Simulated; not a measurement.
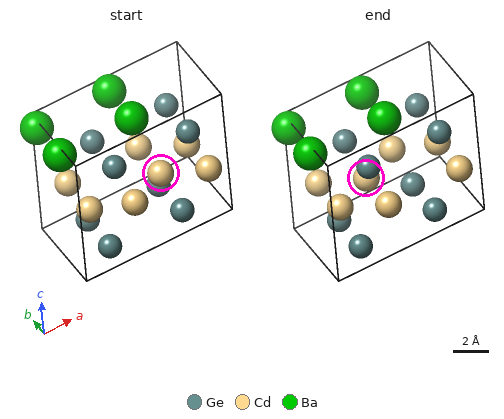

The two relaxed end points of a path for a defect cell of composition Ba$_{4}$Cd$_{7}$Ge$_{8}$ with a Cd vacancy (19 atoms in the cell). A spheres-only model of the simulation cell (origin moved), seen slightly off an axis. The moving atom is ringed, with any periodic copies.

The calculation used DFT, PAW plane waves, PBE.

Input file:
```yaml
crystal:
  lattice:
    - [0.0, 9.504858, 4.1e-07]
    - [9.504858, 0.0, 4.1e-07]
    - [2.37621475, 2.37621475, -5.8110078]
  atoms:
    - { symbol: Ge, position: [0.192067, 0.19196822, 0.22963849] }
    - { symbol: Ge, position: [0.30615517, 0.3035629, 0.77762705] }
    - { symbol: Cd, position: [0.3735633, 0.12474228, 0.50453613] }
    - { symbol: Cd, position: [0.12431777, 0.37448486, 0.50081515] }
    - { symbol: Ba, position: [-0.00036657, -0.00137494, 0.00362375] }
    - { symbol: Ge, position: [0.19332037, 0.69526448, 0.22903366] }
    - { symbol: Ge, position: [0.30713328, 0.80410917, 0.7791768] }
    - { symbol: Cd, position: [0.37738199, 0.62639888, 0.49120387] }
    - { symbol: Cd, position: [0.12514213, 0.87428251, 0.50319047] }
    - { symbol: Ba, position: [0.0011185, 0.50070525, -0.00031144] }
    - { symbol: Ge, position: [0.69415773, 0.19260545, 0.22778615] }
    - { symbol: Ge, position: [0.80785142, 0.30479851, 0.776486] }
    - { symbol: Cd, position: [0.62724596, 0.37079409, 0.5012146] }
    - { symbol: Ba, position: [0.49986283, 0.00082025, 0.00065233] }
    - { symbol: Ge, position: [0.69559304, 0.69719687, 0.22057641] }
    - { symbol: Ge, position: [0.8070989, 0.80838925, 0.77467503] }
    - { symbol: Cd, position: [0.87535626, 0.62194401, 0.49855754] }
    - { symbol: Cd, position: [0.62247066, 0.88037271, 0.49034849] }
    - { symbol: Ba, position: [0.4996714, 0.49703463, 0.00156575] }
kpoints:
  mp_grid: { grid: [2, 2, 3] }
magnetization:
  spin_polarized: false
scf:
  occupations: { method: cold, width: 0.15 }
hamiltonian:
  pseudopotentials: { kind: paw }
  xc: pbe
basis:
  ecutwfc: 420
neb:
  images: 5
  relax_end_points: true
  climbing: true
  f_tol: 0.1
  max_iterations: 40
  order_check: false
  final_atoms:
    - { symbol: Ge, position: [0.192067, 0.19196822, 0.22963849] }
    - { symbol: Ge, position: [0.30615517, 0.3035629, 0.77762705] }
    - { symbol: Cd, position: [0.3735633, 0.12474228, 0.50453613] }
    - { symbol: Cd, position: [0.12431777, 0.37448486, 0.50081515] }
    - { symbol: Ba, position: [-0.00036657, -0.00137494, 0.00362375] }
    - { symbol: Ge, position: [0.19332037, 0.69526448, 0.22903366] }
    - { symbol: Ge, position: [0.30713328, 0.80410917, 0.7791768] }
    - { symbol: Cd, position: [0.37738199, 0.62639888, 0.49120387] }
    - { symbol: Cd, position: [-0.12099273, 1.12970976, 0.49668278] }
    - { symbol: Ba, position: [0.0011185, 0.50070525, -0.00031144] }
    - { symbol: Ge, position: [0.69415773, 0.19260545, 0.22778615] }
    - { symbol: Ge, position: [0.80785142, 0.30479851, 0.776486] }
    - { symbol: Cd, position: [0.62724596, 0.37079409, 0.5012146] }
    - { symbol: Ba, position: [0.49986283, 0.00082025, 0.00065233] }
    - { symbol: Ge, position: [0.69559304, 0.69719687, 0.22057641] }
    - { symbol: Ge, position: [0.8070989, 0.80838925, 0.77467503] }
    - { symbol: Cd, position: [0.87535626, 0.62194401, 0.49855754] }
    - { symbol: Cd, position: [0.62247066, 0.88037271, 0.49034849] }
    - { symbol: Ba, position: [0.4996714, 0.49703463, 0.00156575] }
```

Run as
```bash
dft run input.yaml --threads 4 --pin off --max-ram 8192MiB --backend cpu --events-out ev --progress --plain --runs-dir out
```

What barrier does the band find between them, and by what path?

The two ends have the same energy, and the highest point, image 3, lies 0.78 eV above the start. It is a vacancy jump: a nearby atom moves into the empty site and leaves its own site empty. A Cd atom travels furthest, 3.27 Å from end to end, along [−1 1 0], on a straight line. At the highest image its nearest neighbour (Ge) is 2.59 Å away, against 2.85 Å at the start, and the surrounding atoms stand up to 0.33 Å off the mean of their end positions. The band converged in 4 iterations. The largest component of the band force went from 2.4 to 0.031 eV/Å. The climbing image converged on the top of the path. Its curvatures weren't checked. The force threshold of 0.1 eV/Å is loose, so the barrier is approximate.

Energies of the converged images:

| image | path (Å) | E (eV) |
| --- | --- | --- |
| 0 | 0.00 | 0.000 |
| 1 | 0.59 | 0.166 |
| 2 | 1.18 | 0.571 |
| 3 | 1.78 | 0.785 |
| 4 | 2.37 | 0.571 |
| 5 | 2.96 | 0.166 |
| 6 | 3.55 | 0.000 |

The geometry at the top of the path:

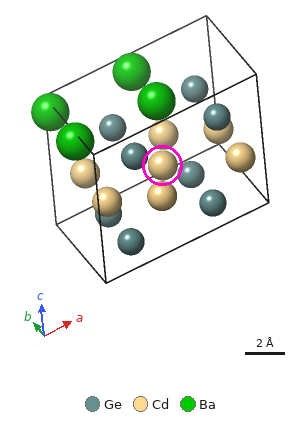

Limits of the set-up: the periodic images lie only 6.7 Å apart, so the values are limited by the cell's size.

The run behind this (19 atoms in its input) needed 5.5 min (wall time) on 4 threads of Intel Xeon 6975P-C (Granite Rapids), with a peak memory of 4.6 GiB. The host was shared, so the time is rough. The program was a development build.
